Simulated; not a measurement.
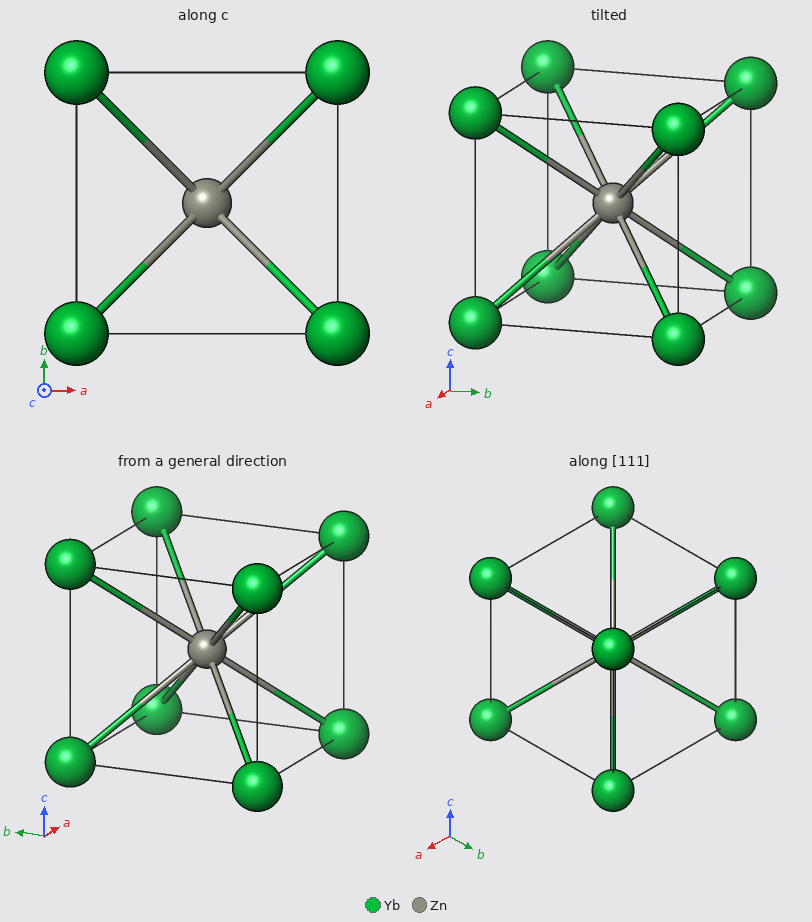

A ball-and-stick rendering, viewed along the c axis, slightly off an axis, from a general direction and along [111]. Thin lines show the conventional unit cell, with boundary atoms drawn in all their periodic places.

Bond cut-offs: Yb–Zn up to 3.59 Å (cut-off distances).

The composition is YbZn.

What structure family is shown?

Caesium chloride (CsCl, B2) type.

Which atoms are bonded to Zn?

Eight Yb in a cubic arrangement.

Does the bonding give isolated units, chains, sheets or a framework?

The bonds build a three-dimensional framework.

The structure was taken from a structure as deposited in the Crystallography Open Database. The cell was then strained or its atoms displaced on purpose. It went into a calculation with the program.

The run behind this (2 atoms in its input) took 9.2 s (wall time) on one thread of Arm Neoverse V1. The host was shared, so the time is rough. The program was a development build.
